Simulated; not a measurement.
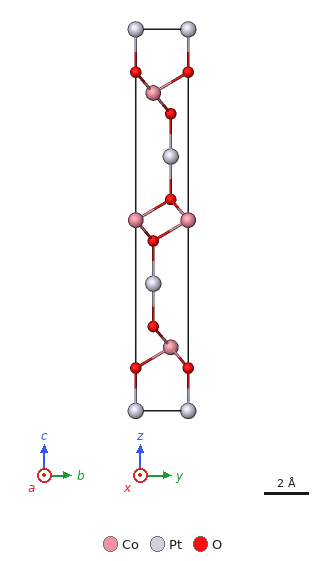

Energy scan for crystalline CoPtO2 (R-3m), in which the cell is strained equally along x and y and separately along z, with the atoms kept at their fractional coordinates. x, y and z are the Cartesian axes of the input. The picture shows the reference cell. A ball-and-stick model of the conventional cell (3 times the calculation's cell), seen along the a axis. Lengths and directions refer to the drawn axes.

Method: DFT PBEsol, scalar-relativistic, plane waves, PAW. Settings: plane-wave cutoff 420 eV; k-point mesh 18 × 18 × 18; occupations gaussian; smearing width 0.15 eV; no spin polarisation. Energies (free energies at the smearing named) are counted from the relaxed crystal.

```
Co Pt O
1.0
     1.40509    0.81123    5.89887
    -1.40509    0.81123    5.89887
     0.00000   -1.62246    5.89887
Co Pt O
1 1 2
Cartesian
  0.0000 0.0000 8.8483
  0.0000 0.0000 0.0000
  0.0000 0.0000 15.7104
  0.0000 0.0000 1.9862
```

Predict the energy profile on a grid with rows −0.030, −0.015, 0.000, 0.015, 0.030 and columns −0.030, −0.015, 0.000, 0.015, 0.030 (strain along x and y; strain along z).

Rows: strain along x and y; columns: strain along z; values in meV/atom.

```csv
,−0.030,−0.015,0.000,0.015,0.030
−0.030,79.5,52.3,37.5,33.0,37.2
−0.015,40.7,18.7,8.9,9.3,18.2
0.000,22.7,5.4,0.0,4.7,17.8
0.015,22.4,9.4,8.0,16.5,33.4
0.030,37.3,28.1,30.4,42.4,62.6
```

In pairs of (strain along x and y; strain along z): the lowest computed point lies at (0.000, 0.000) (0.0 meV/atom), the highest at (−0.030, −0.030) (79.5 meV/atom). The valley is tilted: raising the in-plane strain is made harder by raising the strain along z. Over the ranges scanned the energy rises more along the first axis, the in-plane strain. The pressure runs from −19.7 GPa at (0.030, 0.030) to 31.6 GPa at (−0.030, −0.030).

As a map, interpolated between the computed points (dots):

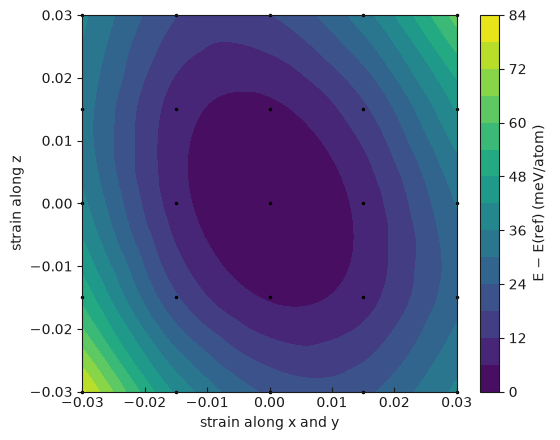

Limits of the set-up: an element that often carries a moment was run without spin polarisation.

Cost: 25 of the runs behind this (PBEsol single point; inputs of 4 atoms) took 7 to 13 s of wall time each (median 8.2 s), on 2 threads of Intel Xeon 6975P-C (Granite Rapids). Launch command: `dft run input.yaml --threads 2 --pin off --max-ram 5120MiB --backend cpu --events-out ev --progress --plain --runs-dir out`. The hosts were shared with other jobs. The program was a development build.
